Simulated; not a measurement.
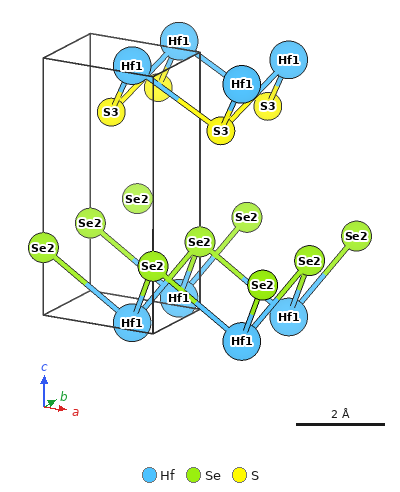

The structure as given in the input (ball-and-stick view of the cell of the calculation, repeated 2 × 2 × 1, seen slightly off an axis; atoms are numbered from 1 in the order of the input). Near neighbours in the crystal (not all of them lie inside the picture): Hf has 3 S at 2.54 Å and 3 Se at 2.67 Å; Se has 3 Hf at 2.67 Å; S has 3 Hf at 2.54 Å.

# What a change does: band-structure calculation on HfSeS

System: HfSeS (P3m1, 3 atoms in the cell).
Method of run 1: DFT LDA, scalar-relativistic, plane waves, PAW, no spin polarisation.

The structure derives from a Materials Project entry. Text and figures count atoms from 1; the logs count them from 0 in places.

## Input, run 1
```yaml
crystal:
  lattice:
    - [3.6611701696, 0.0, 0.0]
    - [-1.8305850848, 3.1706663744, 0.0]
    - [0.0, 0.0, 5.9343330028]
  atoms:
    - { symbol: Hf, position: [0.6666666667, 0.3333333333, 0.9871544736] }
    - { symbol: Se, position: [0.0, 0.0, 0.2625406659] }
    - { symbol: S, position: [0.3333333333, 0.6666666667, 0.7503048605] }
basis:
  ecutwfc: 420
kpoints:
  mp_grid: { grid: [12, 12, 6] }
  band_path:
    path:
      - [[0.0, 0.0, 0.0], [0.5, 0.0, 0.0], [0.33333333, 0.33333333, 0.0], [0.0, 0.0, 0.0], [0.0, 0.0, 0.5], [0.5, 0.0, 0.5], [0.33333333, 0.33333333, 0.5], [0.0, 0.0, 0.5]]
      - [[0.5, 0.0, 0.5], [0.5, 0.0, 0.0]]
      - [[0.33333333, 0.33333333, 0.5], [0.33333333, 0.33333333, 0.0]]
    npoints: 14
hamiltonian:
  xc: lda
scf:
  occupations: { method: gaussian, width: 0.02 }
output:
  forces: true
  stress: true
  eigenvalues: true
  populations: true
  dos: { projected: true, de: 0.02, nscf_kmesh: { grid: [18, 18, 9] } }
  bader: true
```

Hardware: 1 thread of an Arm (aarch64) CPU, shared host.

## Output, shortened to warnings, some set-up lines, iterations and results (run 1)
```
Basis set: ecut = 420 eV, 1327 PW (Γ)
Symmetry: 6 space group operations
k-points: 100 of 864 (time reversal used)
Initial density: superposition of atomic densities (neutral atoms: chi_scale 0, normalization atom), corrected by the library's trained network
[...]
SCF iter   1: F=—  HF=-21733.991993 eV  |F-HF|=—  |Δ(HF+E_count)|=         —  Δρ=6.28e-3  dr2=4.28e-2  ethr=1.77e-3  ⟨swp⟩=5.7  Hψ=11021  notcnv=0
SCF iter   2: F=—  HF=-21733.983780 eV  |F-HF|=—  |Δ(HF+E_count)|=   8.21e-3  Δρ=2.88e-3  dr2=3.89e-3  ethr=8.91e-5  ⟨swp⟩=2.5  Hψ=4931  notcnv=0  defer=100
SCF iter   3: F=—  HF=-21733.982950 eV  |F-HF|=—  |Δ(HF+E_count)|=   8.30e-4  Δρ=1.24e-3  dr2=8.03e-4  ethr=8.11e-6  ⟨swp⟩=2.0  Hψ=4282  notcnv=0  defer=100
SCF iter   4: F=—  HF=-21733.982695 eV  |F-HF|=—  |Δ(HF+E_count)|=   2.55e-4  Δρ=5.29e-4  dr2=1.67e-4  ethr=1.67e-6  ⟨swp⟩=2.0  Hψ=4621  notcnv=0  defer=100
SCF iter   5: F=—  HF=-21733.982677 eV  |F-HF|=—  |Δ(HF+E_count)|=   1.71e-5  Δρ=1.08e-4  dr2=1.29e-5  ethr=3.49e-7  ⟨swp⟩=2.1  Hψ=4133  notcnv=0  defer=100
SCF iter   6: F=—  HF=-21733.982678 eV  |F-HF|=—  |Δ(HF+E_count)|=   5.38e-7  Δρ=2.88e-5  dr2=9.82e-7  ethr=2.69e-8  ⟨swp⟩=2.0  Hψ=3400  notcnv=0  defer=100
SCF iter   7: F=—  HF=-21733.982678 eV  |F-HF|=—  |Δ(HF+E_count)|=   7.76e-8  Δρ=1.33e-5  dr2=1.48e-7  ethr=2.04e-9  ⟨swp⟩=2.0  Hψ=5100  notcnv=0  defer=100
SCF iter   8: F=-21733.982678 eV  HF=-21733.982678 eV  |F-HF|=1.16e-8  |Δ(HF+E_count)|=   3.04e-8  Δρ=2.86e-6  dr2=8.23e-9  ethr=2.08e-10  ⟨swp⟩=8.2  Hψ=11804  notcnv=0
SCF 1 converged in 8 iterations: F = -21733.982678 eV  dr2 = 8.23e-9
NSCF: frozen V_eff on 129 k-points
NSCF: frozen V_eff on 293 k-points
SCF converged after 8 iterations
Free energy (F): -21733.982678 eV
Harris-Foulkes:  -21733.982678 eV  (|F-HF|=1.16e-8)
Internal energy: -21733.982678 eV  (E = F + TS)
E sigma→0 (E₀):  -21733.982678 eV
Fermi energy:    10.526442 eV
--- Per-component energies (eV) ---
  E_band       = -542.536570
  E_kinetic    = 647.806614
  E_local      = -10107.800496  (includes V_loc(G=0)·N_el)
  E_nonlocal   = -1792.611588
  E_hartree    = 4768.439204
  E_xc         = -497.155196
  E_vxc        = -452.509777  (∫ρ·V_xc dr)
  E_paw        = -9080.182531  (= ΣΔE_a)
  E_vpaw       = 1625.696294  (= ΣTr[D̂ρ^β])
  E_aug_tail   = -0.000577  (compensation charges beyond the density's cutoff)
  E_ewald      = -5677.305910
  E_core_change = 4.827802  (= ΣΔE_core)
  E_smearing   = -0.000000  (= −TS)
  E_closure    = -0.000000  (closes the sum)
  Σ components = -21733.982678   (vs F -21733.982678, Δ=0.00e0)
--- Forces (eV/Å), atoms counted from 1 ---
  atom   1  Hf    -0.00000000     0.00000000     0.01629653
  atom   2  Se    -0.00000000    -0.00000000    -0.40192574
  atom   3  S      0.00000000     0.00000000     0.38559094
  max |Σ_I F_I| component: 3.83e-5 eV/Å
--- Stress (GPa, compression-positive) ---
       -3.671965       0.000000      -0.000000
       -0.000000      -3.671965       0.000000
       -0.000000       0.000000      -3.255183
  P = ⅓ Tr σ = -3.5330 GPa (-35.330 kbar)
--- Löwdin populations: 3 sites ---
  site symbol       q [e]
     0     Hf     25.3437
     1     Se     16.2412
     2      S      6.2771
  spilling = 0.002875 (of n_electrons = 48.000000)
--- Bader charges: 3 sites ---
  site symbol  charge [e]  shift [e]
     0     Hf      1.9298     0.0010
     1     Se     -0.8960     0.0006
     2      S     -1.0338     0.0004
  estimated error of the sums over rays = 9.6e-4 e
```

For run 2 the input was changed thus:
```diff
-  ecutwfc: 420
+  ecutwfc: 500
-  xc: lda
+  xc: r2scan
```

What does this change do to the results?

The total energies belong to different methods, so their difference says nothing on which is more stable or more accurate. The gap on the mesh goes from 0.41 to 0.86 eV. The pressure goes from −3.53 to 1.59 GPa. The largest force goes from 0.402 to 0.291 eV/Å. The functional changes from LDA to r2SCAN. The number of SCF iterations is the same. The plane waves at Γ go from 1327 to 1761.

## Output, shortened to warnings, some set-up lines, iterations and results (run 2)
```
Basis set: ecut = 500 eV, 1761 PW (Γ), exchange–correlation on 108×108×180 points (64 copies of the dense FFT grid, shifted against one another)
Symmetry: 6 space group operations
k-points: 100 of 864 (time reversal used)
Initial density: superposition of atomic densities (neutral atoms: chi_scale 0, normalization atom), corrected by the library's trained network
[...]
SCF iter   1: F=—  HF=-22121.986329 eV  |F-HF|=—  |Δ(HF+E_count)|=         —  Δρ=7.32e-3  dr2=6.22e-2  dr2_τ=5.58e-2  ethr=1.77e-3  ⟨swp⟩=5.9  Hψ=11495  notcnv=0
SCF iter   2: F=—  HF=-22121.993367 eV  |F-HF|=—  |Δ(HF+E_count)|=   7.04e-3  Δρ=3.57e-3  dr2=1.42e-2  dr2_τ=1.09e-3  ethr=1.30e-4  ⟨swp⟩=2.0  Hψ=6500  notcnv=0  defer=100
SCF iter   3: F=—  HF=-22121.993038 eV  |F-HF|=—  |Δ(HF+E_count)|=   3.28e-4  Δρ=2.04e-3  dr2=2.26e-3  dr2_τ=3.03e-4  ethr=2.97e-5  ⟨swp⟩=2.0  Hψ=4545  notcnv=0  defer=100
SCF iter   4: F=—  HF=-22121.993416 eV  |F-HF|=—  |Δ(HF+E_count)|=   3.78e-4  Δρ=7.66e-4  dr2=3.07e-4  dr2_τ=1.92e-5  ethr=4.70e-6  ⟨swp⟩=2.0  Hψ=4630  notcnv=0  defer=100
SCF iter   5: F=—  HF=-22121.993501 eV  |F-HF|=—  |Δ(HF+E_count)|=   8.52e-5  Δρ=1.92e-4  dr2=2.62e-5  dr2_τ=1.03e-6  ethr=6.40e-7  ⟨swp⟩=2.0  Hψ=4259  notcnv=0  defer=100
SCF iter   6: F=—  HF=-22121.993502 eV  |F-HF|=—  |Δ(HF+E_count)|=   1.04e-6  Δρ=6.67e-5  dr2=3.09e-6  dr2_τ=1.95e-7  ethr=5.45e-8  ⟨swp⟩=2.0  Hψ=5100  notcnv=0  defer=100
SCF iter   7: F=—  HF=-22121.993505 eV  |F-HF|=—  |Δ(HF+E_count)|=   2.41e-6  Δρ=1.51e-5  dr2=1.56e-7  dr2_τ=1.68e-8  ethr=6.45e-9  ⟨swp⟩=2.0  Hψ=5200  notcnv=0  defer=100
SCF iter   8: F=-22121.993505 eV  HF=-22121.993505 eV  |F-HF|=1.82e-9  |Δ(HF+E_count)|=   8.71e-8  Δρ=3.34e-6  dr2=8.98e-9  dr2_τ=6.13e-10  ethr=2.08e-10  ⟨swp⟩=8.8  Hψ=11926 …
SCF 1 converged in 8 iterations: F = -22121.993505 eV  dr2 = 8.98e-9
NSCF: frozen V_eff on 129 k-points
NSCF: frozen V_eff on 293 k-points
SCF converged after 8 iterations
Free energy (F): -22121.993505 eV
Harris-Foulkes:  -22121.993505 eV  (|F-HF|=1.82e-9)
Internal energy: -22121.993505 eV  (E = F + TS)
E sigma→0 (E₀):  -22121.993505 eV
Fermi energy:    10.764745 eV
--- Per-component energies (eV) ---
  E_band       = -561.390047
  E_kinetic    = 647.424642
  E_local      = -10081.697752  (includes V_loc(G=0)·N_el)
  E_nonlocal   = -1815.906408
  E_hartree    = 4766.173650
  E_xc         = -474.055993
  E_vxc        = -493.895346  (∫ρ·V_xc dr)
  E_paw        = -9485.072510  (= ΣΔE_a)
  E_vpaw       = 1626.563542  (= ΣTr[D̂ρ^β])
  E_aug_tail   = -0.000207  (compensation charges beyond the density's cutoff)
  E_vtau       = 23.774445  (kinetic-family band-sum trace: ∫τ·v_τ [+ j·A + Jᵃ·Aᵃ] dr)
  E_ewald      = -5677.305910
  E_core_change = -1.553015  (= ΣΔE_core)
  E_smearing   = -0.000000  (= −TS)
  E_closure    = -0.000000  (closes the sum)
  Σ components = -22121.993505   (vs F -22121.993505, Δ=0.00e0)
--- Forces (eV/Å), atoms counted from 1 ---
  atom   1  Hf     0.00000000     0.00000000     0.10867893
  atom   2  Se    -0.00000000    -0.00000000    -0.29062493
  atom   3  S      0.00000000     0.00000000     0.18202387
  max |Σ_I F_I| component: 7.79e-5 eV/Å
--- Stress (GPa, compression-positive) ---
        1.959889      -0.000000      -0.000000
       -0.000000       1.959889       0.000000
       -0.000000       0.000000       0.837910
  P = ⅓ Tr σ = 1.5859 GPa (15.859 kbar)
--- Löwdin populations: 3 sites ---
  site symbol       q [e]
     0     Hf     25.2011
     1     Se     16.3045
     2      S      6.3500
  spilling = 0.003008 (of n_electrons = 48.000000)
--- Bader charges: 3 sites ---
  site symbol  charge [e]  shift [e]
     0     Hf      2.1513     0.0009
     1     Se     -1.0110     0.0006
     2      S     -1.1402     0.0002
  estimated error of the sums over rays = 7.6e-4 e
```

## The two runs side by side

| quantity | run 1 | run 2 |
| --- | --- | --- |
| outcome | converged | converged |
| free energy per atom (eV) | −7244.6609 | −7373.9978 |
| gap on the mesh (eV) | 0.41 | 0.86 |
| pressure (GPa) | −3.53 | 1.59 |
| largest force (eV/Å) | 0.402 | 0.291 |
| SCF iterations | 8 | 8 |
| irreducible k-points | 100 | 100 |
| plane waves at Γ | 1327 | 1761 |
| wall time (shared host) | 78 s | 2.1 min |

For both runs: Spin–orbit coupling is left out, which matters for Hf.
